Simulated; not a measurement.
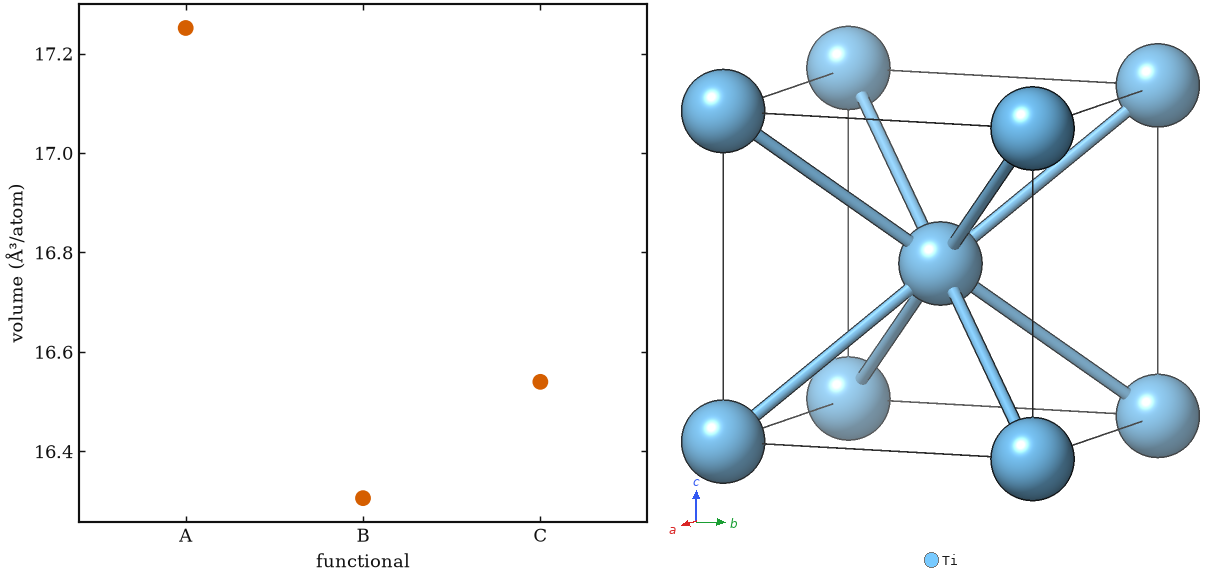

The figure shows the volume by functional for Ti, space group Im-3m (No. 229). The labels are replaced by letters. In alphabetical order the cases are: PBE; PBE+D3(BJ); PBEsol. The conventional cell is drawn beside the plot.

Starting cell:
```cif
data_structure
_symmetry_space_group_name_H-M 'P 1'
_symmetry_Int_Tables_number 1
_cell_length_a 2.8423
_cell_length_b 2.8423
_cell_length_c 2.8423
_cell_angle_alpha 109.471
_cell_angle_beta 109.471
_cell_angle_gamma 109.471
_cell_volume 17.68
loop_
_atom_site_label
_atom_site_type_symbol
_atom_site_fract_x
_atom_site_fract_y
_atom_site_fract_z
_atom_site_occupancy
Ti1 Ti 0.00000 0.00000 0.00000 1
```

How it was computed, with an electronic-structure code: volume and cell lengths of one structure relaxed by several density functionals; plane waves with PAW datasets, Γ-centred k mesh. All runs: no spin polarisation.

occupations Gaussian; smearing width 0.1 eV.

The space group named is that of the starting cell.

### Which letter stands for which functional?

A: PBE (17.3 Å³/atom); B: PBE+D3(BJ) (16.3 Å³/atom); C: PBEsol (16.5 Å³/atom).

Wall time of the runs, where recorded: PBE cell relaxation, 6.7 s on 2 threads; PBE+D3(BJ) cell relaxation, 12 s on one thread; PBEsol cell relaxation, 12 s on one thread. They ran on Arm Neoverse V1. Each time covers all that its run computed. The hosts were shared with other jobs. The program was a development build.
